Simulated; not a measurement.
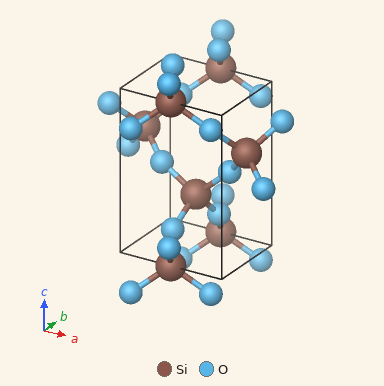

Ball-and-stick representation of a periodic structure, projected slightly off an axis. One conventional unit cell is framed, with atoms on its boundary repeated. Bonded neighbours in the next cells are drawn too. Cell: a = 5.07 Å, b = 5.07 Å, c = 5.53 Å, α = 90.00°, β = 90.00°, γ = 120.00°.

Provenance: a measured structure from the Crystallography Open Database, scaled to 104.2 % of the listed volume; not relaxed. It went into a calculation with the program.

**Caption:**

The material is SiO2. It is primitive hexagonal, space group P6_222 (No. 180). Counting shared atoms by their share gives 3 Si, 6 O, or 9 atoms. Around each Si lie four O in a tetrahedral arrangement at about 1.6 Å. About every O there are two Si in a bent arrangement at about 1.6 Å. The bonds build a three-dimensional framework.

Method: DFT, PAW plane waves, r2SCAN; E_cut = 500 eV, a 6×6×5 sampling of the Brillouin zone, Fermi-Dirac smearing of 0.1 eV, no spin polarisation.

**What is the electronic character?**

An insulator at this level, with a gap of 6.28 eV on the k-mesh.

**How are the electrons shared out in a Bader analysis?**

Si +3.37 e; O -1.69 e.

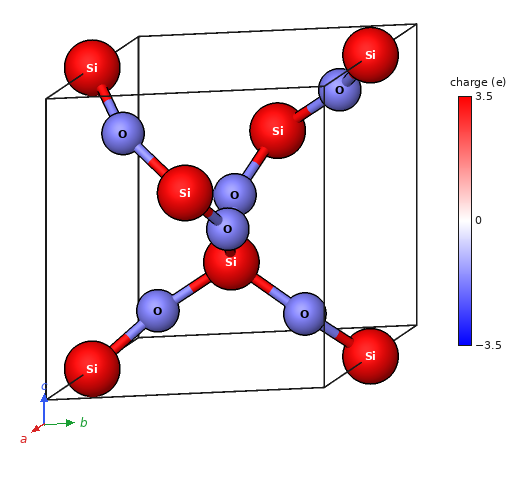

The atoms coloured by those charges. The run's cell of 9 atoms is drawn.

**Does the calculation find this structure at rest?**

No. The largest force is 0.05 eV/Å, on O. The pressure is -0.4 GPa, so the cell would contract.

The run behind this (9 atoms in its input) needed 89 s of wall time on one thread (processor not recorded). The program was a development build.
